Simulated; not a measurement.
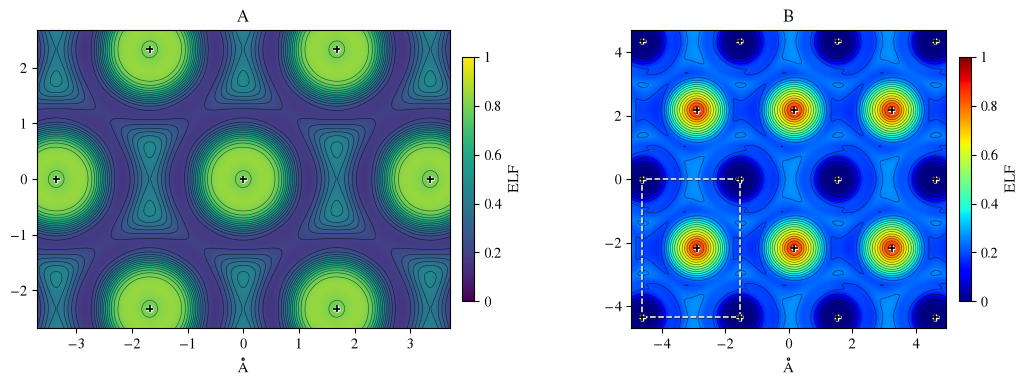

The ELF of 2 systems, each on a plane through atoms (crosses mark nuclei in the plane).

Computed with an electronic-structure code, DFT LDA, scalar-relativistic, plane waves, PAW.

System 1: ZnAg, the (11̄0) plane of the conventional cell. Space group P4mm; changed on purpose from its base cell (mode 4 frozen in at -0.110 Å, equal normal strain along x and y +0.0000); not relaxed (largest force 0.8 eV/Å); computed without spin polarisation.

```xyz
2
Lattice="0.0000 3.0761 0.0000 0.0000 0.0000 3.0761 3.0761 0.0000 0.0000" Properties=species:S:1:pos:R:3 pbc="T T T"
Zn    1.4280    1.5381    1.5381
Ag    0.0667    0.0000    0.0000
```

System 2: Hf, the (101) plane of the conventional cell. Space group I4/mmm; computed pressure about 15 GPa in this cell.

```
CELL_PARAMETERS angstrom
2.37595 -2.37595 0.00000
2.37595 2.37595 0.00000
0.00000 0.00000 3.22986
ATOMIC_POSITIONS crystal
Hf 0.00000 0.00000 0.00000
Hf 0.50000 0.50000 0.50000
```

Q: Match each panel to its system.

A: Panel A is system 2, Hf: the plane holds Hf. Hf–Hf (2.87 Å): the ELF is about 0.20 at the midpoint (no localised pair shows between them). Panel B is system 1, ZnAg: the plane holds Zn and Ag. Zn–Ag (2.57 Å): the ELF is about 0.25 at the midpoint; no shared electron pair shows on this line.

Of two timed runs behind this (LDA single point), the shorter took 15 s of wall time and the longer 29 s, on one thread of Arm Neoverse V1 or Arm Neoverse V2. Launch command: `dft run input.yaml --threads 1 --pin off --max-ram 2048MiB --backend cpu --events-out ev --progress --plain --runs-dir out`. The hosts were shared, so the times are rough. The program was a development build.
